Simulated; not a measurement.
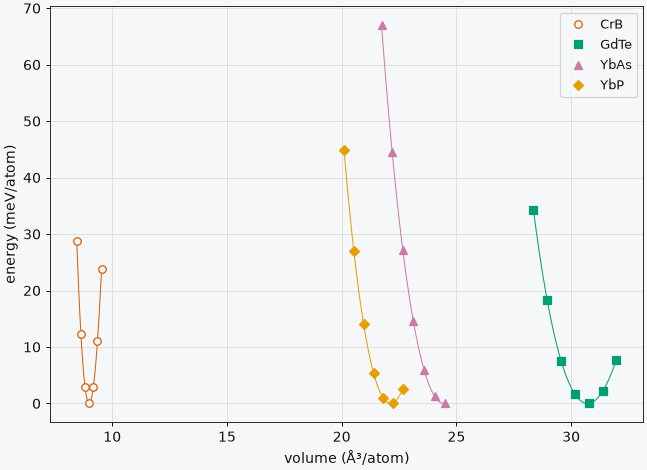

Computed with an electronic-structure code: all-electron LAPW DFT, collinear spins; energies at scaled volumes of the given cell, shape and fractions fixed, counted from the fit's minimum, third-order Birch-Murnaghan fit. Level: PBE, collinear spin.

occupations Fermi–Dirac; smearing width 0.05 eV; potentials all electron LAPW, scalar relativistic.

Figure. Energy against volume, with one curve for each compound, for CrB, GdTe, YbAs and YbP (all in space group Fm-3m (No. 225)).

Settings that differ: CrB: k mesh 11×11×11; GdTe: k mesh 7×7×7; YbAs: k mesh 8×8×8; YbP: k mesh 8×8×8.

The fitted equilibrium volumes, smallest first, are CrB 8.993, YbP 22.129, YbAs 24.461, GdTe 30.716 Å³/atom. The fitted bulk moduli, smallest first, are GdTe 52.1, YbAs 57.9, YbP 66.3, CrB 258.6 GPa.

Caveats: the fit and the printed pressures don't fully agree, or the minimum lies near the end of the range (YbAs); the program warns: seeded moment not kept (CrB, YbAs, YbP).

Cost: 4 timed runs behind this (PBE equation of state; inputs of 2 atoms) needed 68 s to 4.4 min of wall time each, on 2 threads of Arm Neoverse V1 or Intel Xeon Platinum 8375C (Ice Lake). The hosts were shared, so the times are rough. The program was a development build.
